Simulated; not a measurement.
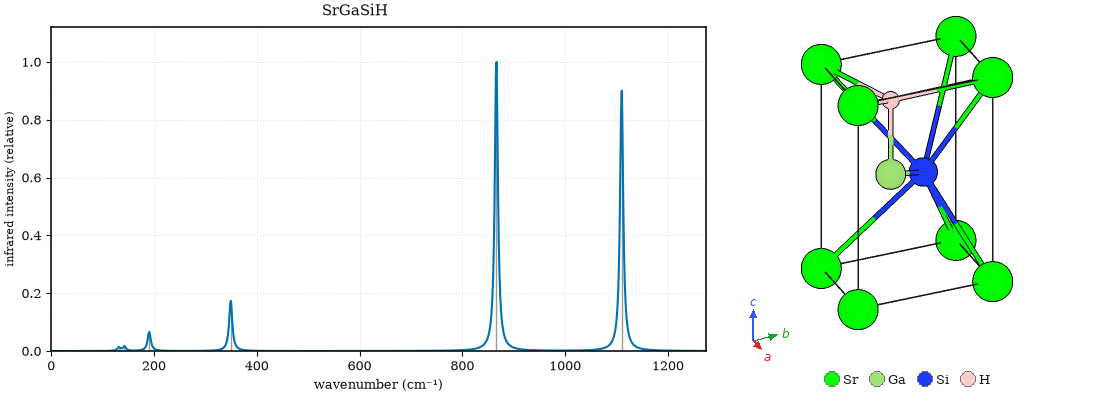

Caption: Infrared spectrum of the zone-centre phonons for SrGaSiH, space group P3m1 (No. 156). Lines are broadened by Lorentzians of 7.3 cm⁻¹ full width; the spectrum is scaled to its strongest line. These are zero-field (TO) frequencies; inactive modes don't show. The conventional cell is drawn beside the plot.

The strongest infrared line is at 866.2 cm⁻¹, followed by 1110.0 (89 % of it), 349.4 (17 % of it) and 190.8 (7 % of it).

Calculation: perturbation theory at the zone centre of a relaxed insulator, optical modes (intensities summed over a level), dielectric tensors and Born charges, a negative frequency is imaginary, spin-unpolarised plane waves. Level: PBEsol.

- periodic directions: 3
- potentials: PAW
- wave cutoff: 420 eV
- k mesh: 6×6×4

Starting cell:
```
Sr Ga Si H
1.0
     4.15208    0.00000    0.00000
    -2.07604    3.59580    0.00000
     0.00000    0.00000    4.82776
Sr Ga Si H
1 1 1 1
Direct
  0.00000 0.00000 0.99627
  0.66667 0.33333 0.54627
  0.33333 0.66667 0.44473
  0.66667 0.33333 0.90963
```

Keep in mind: response not fully shown to be converged on the k mesh.

Run time: the PBEsol phonon run behind this took 44 s (wall time) on 2 threads of Intel Xeon 6975P-C (Granite Rapids). The command was `dft run input.yaml --threads 2 --pin off --max-ram 2211MiB --backend cpu --events-out ev --progress --plain --runs-dir out`. The host was shared, so the time is rough. The program was a development build.
